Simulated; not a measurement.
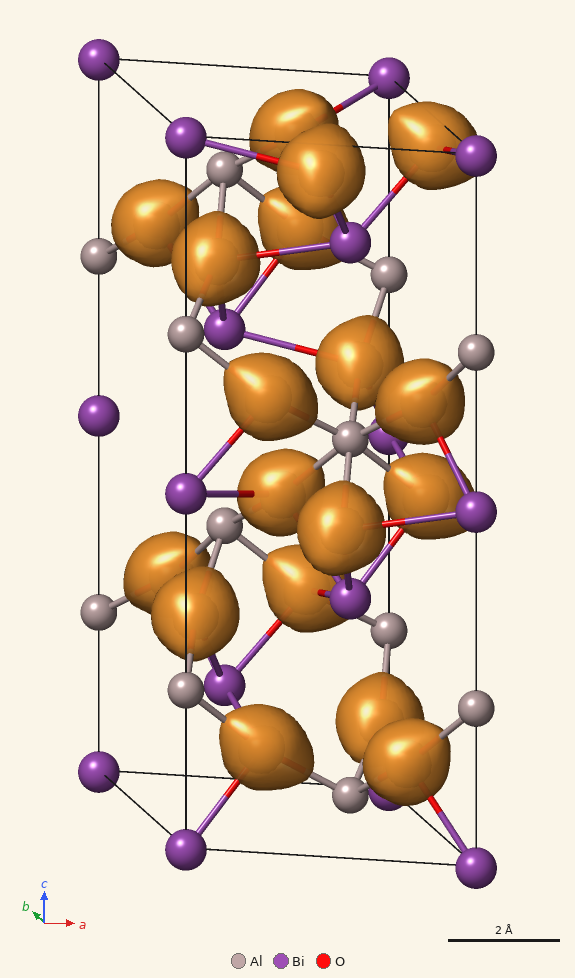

*AlBiO3. Isosurface of the electron localisation function at 0.75 (orange), seen slightly off an axis. Core shells and regions of very low density are left out. Sticks mark near contacts.*

Space group R3c; a structure from a database of computed crystals, not necessarily the ambient phase; started from the database structure prototype, which need not be the ambient phase; not relaxed (largest force 0.4 eV/Å); computed pressure about 6 GPa in this cell.

Computed with an electronic-structure code, DFT, PBE, plane waves, PAW.

In a PAW calculation such maps are meaningful between the atoms, not at the nuclei.

The calculation's input:

```
crystal:
  lattice:
    - [2.6861842833, 1.5508692191, 4.4521963244]
    - [-2.6861842833, 1.5508692191, 4.4521963244]
    - [0.0, -3.1017384381, 4.4521963244]
  atoms:
    - { symbol: Al, position: [0.278429163, 0.278429163, 0.278429163] }
    - { symbol: Al, position: [0.778429163, 0.778429163, 0.778429163] }
    - { symbol: Bi, position: [0.002558899, 0.002558899, 0.002558899] }
    - { symbol: Bi, position: [0.502558899, 0.502558899, 0.502558899] }
    - { symbol: O, position: [0.5520011408, 0.0723177463, 0.9981950509] }
    - { symbol: O, position: [0.0520011408, 0.4981950509, 0.5723177463] }
    - { symbol: O, position: [0.9981950509, 0.5520011408, 0.0723177463] }
    - { symbol: O, position: [0.4981950509, 0.5723177463, 0.0520011408] }
    - { symbol: O, position: [0.5723177463, 0.0520011408, 0.4981950509] }
    - { symbol: O, position: [0.0723177463, 0.9981950509, 0.5520011408] }
kpoints:
  mp_grid: { grid: [6, 6, 6] }
  band_path:
    path:
      - [[0.0, 0.0, 0.0], [-0.5, -0.5, -0.5], [-0.5, -0.2475595806507, -0.7524404193493]]
      - [[-0.2475595806507, 0.2475595806507, -0.5], [1.486497261484e-16, 1.486497261484e-16, -0.5], [0.0, 0.0, 0.0], [1.832209785624e-16, 0.3737797903254, -0.3737797903254]]
      - [[-0.3737797903254, 9.404857644248e-17, -0.6262202096746], [-0.5, 9.374303736496e-17, -0.5], [0.0, 0.0, 0.0]]
    npoints: 10
hamiltonian:
  xc: pbe
scf:
  occupations: { method: fermi_dirac, width: 0.02 }
  n_extra_bands: 6
output:
  forces: true
  stress: true
  eigenvalues: true
  write_density: true
  write_potential: true
  elf: true
  volumetric_format: npy
```

Launched as:

```sh
dft run input.yaml --threads 4 --pin off --max-ram 6451MiB --backend cpu --events-out ev --progress --plain --runs-dir out
```

Below, planes, directions and counts refer to the conventional cell (a = 5.37 Å, b = 5.37 Å, c = 13.36 Å, α = 90.00°, β = 90.00°, γ = 120.00°).

Question: What do the ELF domains correspond to?

Answer: At this value the surface marks out 18 regions on O in which the atom's valence shell and bonds are merged, counted in one cell of 30 atoms. Any copies at cell faces, edges or corners count once. Profiles from the grid: Al–O (1.87 Å): the ELF peaks at about 0.85 in the valence shell of O, 0.7 Å from its nucleus, and is about 0.80 at the midpoint. Bi–O (2.29 Å): the ELF peaks at about 0.80 in the valence shell of O, 0.6 Å from its nucleus, and drops to about 0.20 between the two atoms (no localised pair shows between them).

Time and hardware: the PBE band structure behind this (10 atoms in its input) needed 17 s of wall time on 4 threads of Intel Xeon at 2.5 GHz (Skylake/Cascade Lake), with a peak memory of 0.59 GiB. The host was shared, so the time is rough. The program was a development build.
